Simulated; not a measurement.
# Si3N4: the cell at several levels of theory, part 1 of 3

Cell and atoms of Si3N4, beta-nitride host are relaxed in turn with PBE, r2SCAN and PBEsol. This is a trial cell built on a prototype, not taken from a measured structure, and it needn't be the compound's ground state.

Code: an electronic-structure code. PAW datasets, plane waves, zero pressure. The cell comes from a prototype generator: it can be a known phase or a hypothetical one. Spin polarisation is off.

**What is known from experiment.**

The Raman frequencies are the useful part of this set. They were measured at room temperature by micro-Raman with 514.5 nm excitation, on an unmounted β-Si₃N₄ chip, described as (001)-oriented, 120 µm thick and metallised with gold on its lower face [1]. The E₂g modes lie at 183.5, 448.9, 617.1, 925.9 and 1044.9 cm⁻¹, the A_g modes at 206.2, 729.5 and 936.7 cm⁻¹, and the E₁g modes at 226.2 and 863.1 cm⁻¹ [1]. A further A_g line at 145 cm⁻¹ is quoted from earlier experimental work [1]. With it, the set matches the four A_g, two E₁g and five E₂g modes that symmetry allows.

The chip's frequencies all fall below the earlier experimental ones tabulated beside them, by about 1.5 to 4 cm⁻¹ [1]. Agreement to within about 4 cm⁻¹ is therefore as much as a calculation can be asked to show. The crystal is centrosymmetric, so its Raman-active modes are non-polar and can be set against zone-centre frequencies without an LO–TO correction.

The cell data are much weaker. Powder diffraction on material made from quartz and coke, nitrided at 1600 °C for 3 h, gave a cell volume of 155.93 Å³ without additive and 151.80 Å³ with 4 wt.% Fe₂O₃ [2]. These are some 7% and 4% above the usual volume. The additive-free mixture nitrided 30 °C lower gave a volume close to the usual one [2], which adds to the doubt about the larger result. The c parameter of the additive-free 1600 °C sample, 2.914 Å [2], looks normal, but it comes from the same refinement as an oversized a. None of these three cell values is a sound test of a computed structure.

Sources

[1] "Raman Investigation on Silicon Nitride Chips after Soldering onto Copper Substrates" (2024, doi:10.3390/mi15080990)
[2] "β-Si3N4 Microcrystals Prepared by Carbothermal Reduction-Nitridation of Quartz" (2019, doi:10.3390/ma12213622)

This is context; the session makes no direct comparison.

## Step 1: The structure to begin with

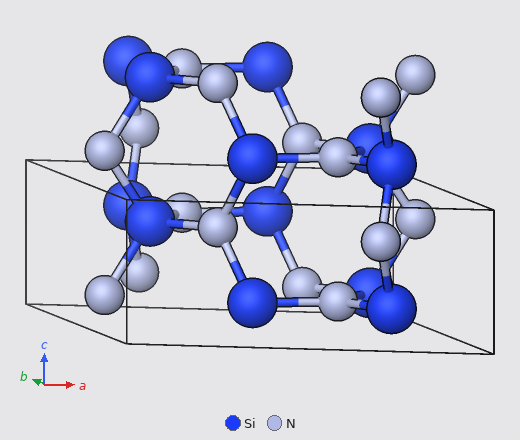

View slightly off an axis; silicon blue, nitrogen light blue. 1×1×2 cells are drawn.

Coordinates:

Space group P6_3/m (No. 176). a = 7.605 Å, b = 7.605 Å, c = 2.905 Å, α = 90.00°, β = 90.00°, γ = 120.00°
```csv
atom,site,symmetry,x,y,z
Si,6h,m..,0.2311,0.8249,0.7500
N,2d,-6..,0.3333,0.6667,0.7500
N,6h,m..,0.9692,0.6699,0.7500
```

## Step 2: Relaxing with PBE

File input.yaml:

```yaml
crystal:
  lattice:
    - [7.60454444, 0.0, 0.0]
    - [-3.80227222, 6.58572867, 0.0]
    - [0.0, 0.0, 2.90519908]
  atoms:
    - { symbol: Si, position: [0.23108243, 0.82494615, 0.75] }
    - { symbol: Si, position: [0.40613628, 0.23108243, 0.25] }
    - { symbol: Si, position: [0.82494615, 0.59386372, 0.25] }
    - { symbol: Si, position: [0.17505385, 0.40613628, 0.75] }
    - { symbol: Si, position: [0.59386372, 0.76891757, 0.75] }
    - { symbol: Si, position: [0.76891757, 0.17505385, 0.25] }
    - { symbol: "N", position: [0.33333333, 0.66666667, 0.75] }
    - { symbol: "N", position: [0.66666667, 0.33333333, 0.25] }
    - { symbol: "N", position: [0.96919449, 0.6698534, 0.75] }
    - { symbol: "N", position: [0.29934109, 0.96919449, 0.25] }
    - { symbol: "N", position: [0.6698534, 0.70065891, 0.25] }
    - { symbol: "N", position: [0.3301466, 0.29934109, 0.75] }
    - { symbol: "N", position: [0.03080551, 0.3301466, 0.25] }
    - { symbol: "N", position: [0.70065891, 0.03080551, 0.75] }
kpoints:
  mp_grid: { grid: [6, 6, 8] }
hamiltonian:
  xc: pbe
scf:
  occupations: { method: fermi_dirac, width: 0.02 }
relax:
  f_tol: 0.005
  cell: {}
```

The program printed:

```text
Engine: dft, x86_64-unknown-linux-gnu
Pseudopotentials: kind: paw
Pseudopotential: Si, paw, valence charge 4, recommended cutoff 420 eV (normal), Si.paw
Pseudopotential: N, paw, valence charge 5, recommended cutoff 420 eV (normal), N.paw
Functional definition: PBE
  parameter kappa = 0.804
  parameter beta = 0.06672455060314922
  exchange = pbe_x(kappa = kappa, mu = beta*pi^2/3)
  correlation = pbe_c(beta = beta)
Crystal: 14 atoms, lattice volume = 145.497 Å³
Basis set: ecut = 420 eV, 2823 PW (Γ), exchange–correlation on 108×108×40 points (8 copies of the dense FFT grid, shifted against one another)
Bands: 46, of which v1, the nominal top of the filled ones, is band 32 counted from 1 (31 counted from 0)
Symmetry: 12 space group operations
Space group: P63/m (ITA 176), of the structure as read, at distance tolerance 5.3e-5 Å
k-points: 40 of 288
Non-local potential: Si, projectors of the file, l = 0: 2, l = 1: 2, l = 2: 2
Non-local potential: N, projectors of the file, l = 0: 2, l = 1: 2, l = 2: 1
PAW form: soft (Blöchl's): semilocal exchange-correlation on the pseudo side does not see the compensation charge
PAW one-centre angular grid: Si, 110 points (default); XC on 64 Gauss nodes
PAW one-centre angular grid: N, 110 points (default); XC on 64 Gauss nodes
Initial density: superposition of atomic densities (neutral atoms: chi_scale 0, normalization atom), corrected by the library's trained network
Initial wavefunctions: pseudopotential atomic-orbital guess
Functional: x = pbe(κ = 0.804, μ = 0.2195149727645171), c = pbe(β = 0.06672455060314922)
SCF iter   1: F=—  HF=-6901.748036 eV  |F-HF|=—  |Δ(HF+E_count)|=         —  Δρ=1.52e-3  dr2=1.09e-3  ethr=1.77e-3  ⟨swp⟩=7.5  Hψ=9726  notcnv=0  defer=4
preconditioner: auto → Resta (q_TF=auto, 2.379 Å⁻¹)  ε∞=3.9  [insulator: Δε(μ)=4.360 eV  Ē_g=14.363 eV  σ=0.020 eV  W_gap=1.00  n_scr=32 (ndim 8)  ℏωp=24.6 eV  f_vac=0.034  D(μ)=0.00/eV (n_scr^D=0)  ε∞_Penn≈3.9]
SCF iter   2: F=—  HF=-6901.750226 eV  |F-HF|=—  |Δ(HF+E_count)|=   2.19e-3  Δρ=8.40e-4  dr2=3.91e-4  ethr=1.70e-6  ⟨swp⟩=3.0  Hψ=4361  notcnv=0  defer=305
SCF iter   3: F=—  HF=-6901.750976 eV  |F-HF|=—  |Δ(HF+E_count)|=   7.50e-4  Δρ=1.83e-4  dr2=3.73e-5  ethr=6.12e-7  ⟨swp⟩=2.0  Hψ=2944  notcnv=0  defer=305
SCF iter   4: F=—  HF=-6901.750967 eV  |F-HF|=—  |Δ(HF+E_count)|=   9.09e-6  Δρ=6.32e-5  dr2=5.35e-6  ethr=5.82e-8  ⟨swp⟩=2.0  Hψ=2505  notcnv=0  defer=305
SCF iter   5: F=—  HF=-6901.750971 eV  |F-HF|=—  |Δ(HF+E_count)|=   3.82e-6  Δρ=2.54e-5  dr2=1.39e-6  ethr=8.36e-9  ⟨swp⟩=2.2  Hψ=2440  notcnv=0  defer=305
SCF iter   6: F=—  HF=-6901.750972 eV  |F-HF|=—  |Δ(HF+E_count)|=   1.31e-6  Δρ=1.07e-5  dr2=1.74e-7  ethr=2.18e-9  ⟨swp⟩=2.3  Hψ=2681  notcnv=0  defer=305
SCF iter   7: F=-6901.750972 eV  HF=-6901.750972 eV  |F-HF|=7.29e-9  |Δ(HF+E_count)|=   1.12e-7  Δρ=6.28e-6  dr2=4.38e-8  ethr=1.56e-10  ⟨swp⟩=5.0  Hψ=6188  notcnv=0
SCF 1 converged in 7 iterations: F = -6901.750972 eV  dr2 = 4.38e-8
relax step   1: F+E_penalty+E_count = -6901.75097196 eV  Δ(F+E_penalty+E_count) = +0.000e0 eV  max|allowed force component| = 4.582e-2 eV/Å  Δτ_max = 0.0000 Å  P = +5.726 GPa  Ω = 145.497 Å³  (7 SCF iters, dr2 threshold 1.00e-7 eV, accepted)
[... from here on, the SCF cycles and remarks between the steps are left out ...]
relax step   2: F+E_penalty+E_count = -6901.78958360 eV  Δ(F+E_penalty+E_count) = -3.861e-2 eV  max|allowed force component| = 3.055e-2 eV/Å  Δτ_max = 0.0023 Å  P = +2.781 GPa  Ω = 147.157 Å³  energy of the carried Pulay correction = -4.791e-3 eV  (5 SCF iters, dr2 threshold 1.40e-6 eV, accepted)
relax step   3: F+E_penalty+E_count = -6901.79916424 eV  Δ(F+E_penalty+E_count) = -9.581e-3 eV  max|allowed force component| = 1.180e-2 eV/Å  Δτ_max = 0.0007 Å  P = +0.093 GPa  Ω = 148.728 Å³  energy of the carried Pulay correction = -9.273e-3 eV  (5 SCF iters, dr2 threshold 1.40e-6 eV, accepted)
relax step   4: F+E_penalty+E_count = -6901.79907848 eV  Δ(F+E_penalty+E_count) = +8.577e-5 eV  max|allowed force component| = 6.262e-3 eV/Å  Δτ_max = 0.0008 Å  P = +0.000 GPa  Ω = 148.776 Å³  energy of the carried Pulay correction = -9.411e-3 eV  (5 SCF iters, dr2 threshold 3.37e-8 eV, accepted)
relax step   5: F+E_penalty+E_count = -6901.79910342 eV  Δ(F+E_penalty+E_count) = -2.495e-5 eV  max|allowed force component| = 5.614e-4 eV/Å  Δτ_max = 0.0007 Å  P = +0.000 GPa  Ω = 148.771 Å³  energy of the carried Pulay correction = -9.396e-3 eV  (5 SCF iters, dr2 threshold 2.45e-9 eV, accepted)
relax step   6: F+E_penalty+E_count = -6901.80955220 eV  Δ(F+E_penalty+E_count) = -1.045e-2 eV  max|allowed force component| = 7.293e-4 eV/Å  Δτ_max = 0.0000 Å  P = +0.122 GPa  Ω = 148.771 Å³  stress off target by 1.28e-1 GPa  SCF on the basis re-selected at this cell (its energy is not comparable with the rows above)  (5 SCF iters)
relax step   7: F+E_penalty+E_count = -6901.80935584 eV  Δ(F+E_penalty+E_count) = +1.964e-4 eV  max|allowed force component| = 1.650e-3 eV/Å  Δτ_max = 0.0003 Å  P = -0.001 GPa  Ω = 148.849 Å³  energy of the carried Pulay correction = -2.246e-4 eV  (4 SCF iters, dr2 threshold 4.08e-8 eV, accepted)
relax step   8: F+E_penalty+E_count = -6901.80951619 eV  Δ(F+E_penalty+E_count) = -1.603e-4 eV  max|allowed force component| = 1.694e-3 eV/Å  Δτ_max = 0.0000 Å  P = +0.001 GPa  Ω = 148.849 Å³  stress off target by 1.96e-2 GPa  SCF on the basis re-selected at this cell (its energy is not comparable with the rows above)  (6 SCF iters)
basis re-selected at this cell: Δ(F+E_penalty+E_count) = -1.603e-4 eV, ΔP = +0.001 GPa vs the last step (what re-selecting the basis moved, of the pressure what is left beyond the Pulay correction that the steps carried, after the strain that the cell walked since its last selection, with what the two solves' SCF thresholds leave and, on support functions, any second-order correction that the steps lacked; it is no measure of the basis error at this ecutwfc). This SCF's stress stands 1.96e-2 GPa from its target on what of the cell is left free (relax.cell.stress_tol is 5.00e-2 GPa) and its largest allowed force component is 1.69e-3 eV/Å (relax.f_tol is 5.00e-3 eV/Å): within both
SCF converged after 6 iterations
Free energy (F): -6901.809516 eV
Harris-Foulkes:  -6901.809516 eV  (|F-HF|=9.09e-12)
Internal energy: -6901.809516 eV  (E = F + TS)
E sigma→0 (E₀):  -6901.809516 eV
Fermi energy:    10.153099 eV
--- Per-component energies (eV) ---
  E_band       = 50.660561
  E_kinetic    = 1346.411757
  E_local      = -2166.858587  (includes V_loc(G=0)·N_el)
  E_nonlocal   = 508.093307
  E_hartree    = 723.243844
  E_xc         = -825.420610
  E_vxc        = -910.061401  (∫ρ·V_xc dr)
  E_paw        = -4099.823607  (= ΣΔE_a)
  E_vpaw       = -173.413157  (= ΣTr[D̂ρ^β])
  E_aug_tail   = 0.000832  (compensation charges beyond the density's cutoff)
  E_ewald      = -2387.456451
  E_smearing   = -0.000000  (= −TS)
  E_closure    = -0.000000  (closes the sum)
  Σ components = -6901.809516   (vs F -6901.809516, Δ=0.00e0)
--- Forces (eV/Å), atoms counted from 1 ---
  atom   1  Si    -0.00108039     0.00133264     0.00000000
  atom   2  Si    -0.00169429    -0.00026932    -0.00000000
  atom   3  Si     0.00061391     0.00160196     0.00000000
  atom   4  Si    -0.00061391    -0.00160196    -0.00000000
  atom   5  Si     0.00169429     0.00026932     0.00000000
  atom   6  Si     0.00108039    -0.00133264    -0.00000000
  atom   7  N     -0.00000000    -0.00000000     0.00000000
  atom   8  N      0.00000000     0.00000000    -0.00000000
  atom   9  N     -0.00024995    -0.00011169    -0.00000000
  atom  10  N     -0.00002825    -0.00027231    -0.00000000
  atom  11  N     -0.00022170     0.00016062     0.00000000
  atom  12  N      0.00022170    -0.00016062    -0.00000000
  atom  13  N      0.00024995     0.00011169     0.00000000
  atom  14  N      0.00002825     0.00027231     0.00000000
  max |Σ_I F_I| component: 3.58e-18 eV/Å
--- Stress (GPa, compression-positive) ---
       -0.008986       0.000000       0.000000
       -0.000000      -0.008986       0.000000
        0.000000       0.000000       0.019571
  P = ⅓ Tr σ = 0.0005 GPa (0.005 kbar)
--- Band table (eV; the first three rows and the last of 40) ---
  k-point 0: bands = ["-10.0386", "-8.6193", "-8.6193", "-7.9912", "-7.8498", "-7.8498", "-6.6388", "-6.3392", "-0.0114", "-0.0114", "0.0698", "0.7445", "0.7445", "2.2799", "2.2799", "3.1605", "3.5028", "4.0192", "4.0192", "4.1722", "4.1722", "4.7386", "4.7386", "4.7803", "5.2620", "6.5030", "6.5030", "6.7631", "6.7631", "7.5751", "7.6290", "7.8310", "12.2844", "12.5976", "12.8076", "12.8076", "13.0985", "13.0985", "13.8631", "15.3259", "15.8477", "15.8477", "16.6104", "17.4081", "17.4081", "17.6525"]
[... 3 lines left out ...]
--- Relaxed structure (6 steps of the walk, 6 accepted, 2 SCFs on fresh bases) ---
  F+E_penalty+E_count = -6901.80951619 eV   max|allowed force component| = 1.694e-3 eV/Å   (the final SCF, on the basis selected at the relaxed cell)
  cell:  # Å, volume = 148.8488 Å³
    - [7.663865161143652, -1.2340061626306393e-18, -4.239459391075994e-18]
    - [-3.831932580571826, 6.637101920728923, 2.1197296955379954e-18]
    - [-1.6196201651690103e-18, -7.092088501842798e-34, 2.926301236931308]
  atoms:
    - { symbol: Si, position: [0.23108409549104264, 0.8249752458494729, 0.75] }
    - { symbol: Si, position: [0.4061088496415697, 0.23108409549104264, 0.25] }
    - { symbol: Si, position: [0.824975245849473, 0.5938911503584302, 0.25] }
    - { symbol: Si, position: [0.1750247541505271, 0.4061088496415697, 0.75] }
    - { symbol: Si, position: [0.5938911503584302, 0.7689159045089575, 0.75] }
    - { symbol: Si, position: [0.7689159045089573, 0.1750247541505271, 0.25] }
    - { symbol: N, position: [0.33333333333333337, 0.6666666666666666, 0.75] }
    - { symbol: N, position: [0.6666666666666665, 0.33333333333333337, 0.25] }
    - { symbol: N, position: [0.9691646192387842, 0.6699931103500494, 0.75] }
    - { symbol: N, position: [0.299171508888735, 0.9691646192387844, 0.25] }
    - { symbol: N, position: [0.6699931103500492, 0.700828491111265, 0.25] }
    - { symbol: N, position: [0.3300068896499506, 0.2991715088887349, 0.75] }
    - { symbol: N, position: [0.03083538076121578, 0.3300068896499507, 0.25] }
    - { symbol: N, position: [0.7008284911112651, 0.030835380761215773, 0.75] }
```

It took 40 s on 1 × NVIDIA H100 80GB HBM3 with 2 threads of AMD EPYC 7R13 (Zen 3), shared host; peak host memory 1.2 GiB.

Ionic steps:

```csv
step,energy change (meV/atom),largest force (eV/Å),pressure (GPa),volume (Å³/atom)
1,0.0,0.0458,5.73,10.393
2,-2.8,0.0305,2.78,10.511
3,-3.4,0.0118,0.09,10.623
4,-3.4,0.0063,0.00,10.627
5,-3.4,0.0006,0.00,10.626
6,-4.2,0.0007,0.12,10.626
7,-4.2,0.0016,0.00,10.632
8,-4.2,0.0017,0.00,10.632
```

Step 6 solves the same cell on a plane-wave basis chosen anew, so the energy can jump there without a move.

The table lists every geometry solved, with passes on a fresh basis, whose energies don't compare exactly with the rows above.

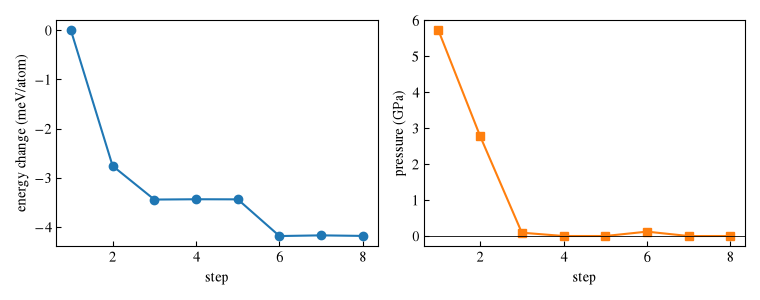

Energy and pressure along the relaxation.

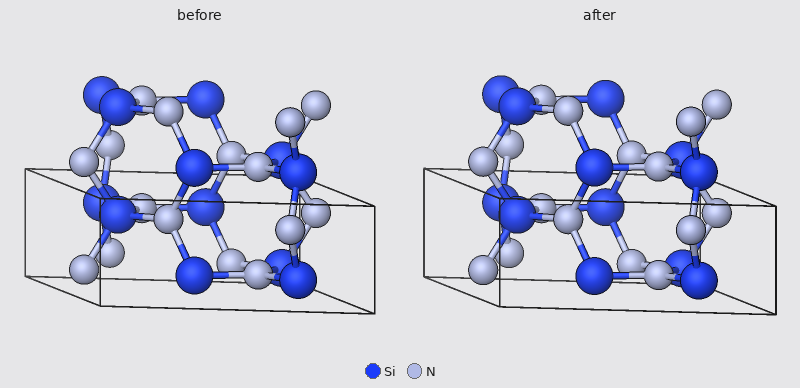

Before and after, at one scale.

```
                       before   after   change
                a (Å)   7.605   7.664  +0.78 %
                c (Å)   2.905   2.926  +0.73 %
     volume (Å³/atom)  10.393  10.632  +2.30 %
shortest distance (Å)   1.729   1.743  +0.79 %
          space group  P6_3/m  P6_3/m     same
```

(Continued in part 2 of 3.)
